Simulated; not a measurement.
Take the following structure.

```
Ta N
1.0
     3.11286    0.00000    0.00000
    -1.55643    2.69582    0.00000
     0.00000    0.00000    4.86984
Ta N
2 1
Cartesian
  1.5564 0.8986 3.6294
  0.0000 1.7972 1.2404
  0.0000 0.0000 0.0000
```

Give a crystallographic description of this input.

The material is Ta$_{2}$N. It is primitive hexagonal, space group P-3m1 (No. 164). The cell has 3 atoms, namely 2 Ta, 1 N. By contacts within bonding range, the coordination numbers are Ta 15 and N 6.

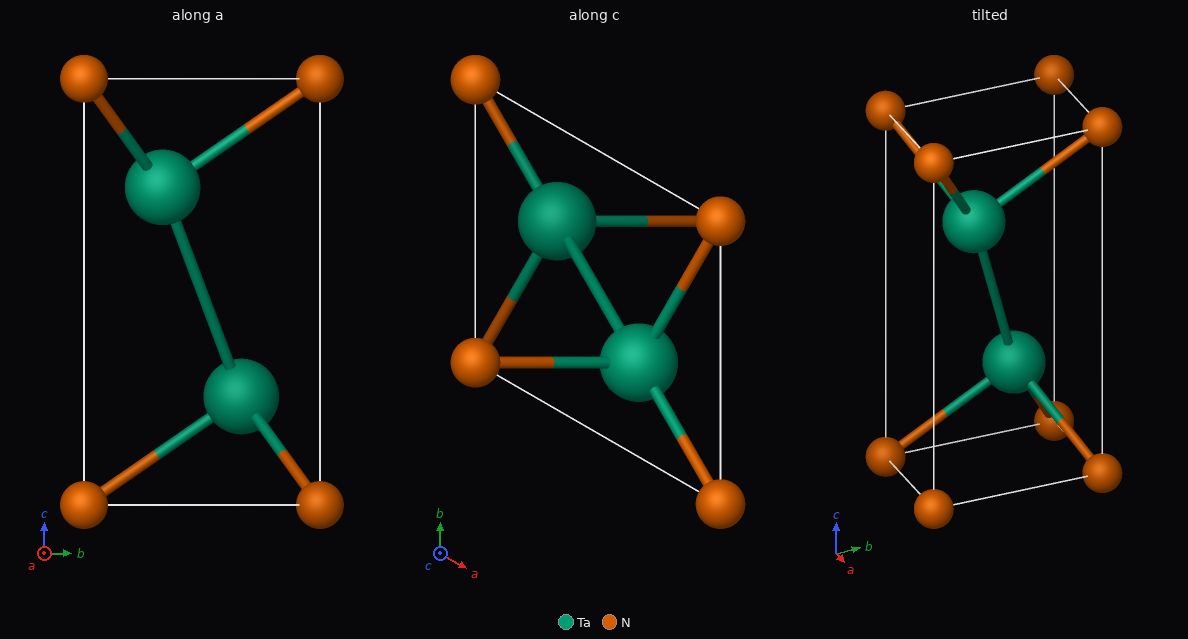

This ball-and-stick model is shown along the a axis, along the c axis and slightly off an axis. Atoms at the boundary of the conventional unit cell (the box) are drawn once for each face, edge or corner they touch. Colours: tantalum teal, nitrogen orange.

Its origin is a structure listed in the Materials Project. Earlier steps of the study may have refined or changed the cell and positions. It went into a calculation with the program.

Cost: the PBE single point behind this (3 atoms in its input) took 4.5 s (wall time) on one thread of Intel Xeon Platinum 8259CL (Skylake/Cascade Lake), with a peak memory of 0.37 GiB. The host was shared, and the program was a development build.
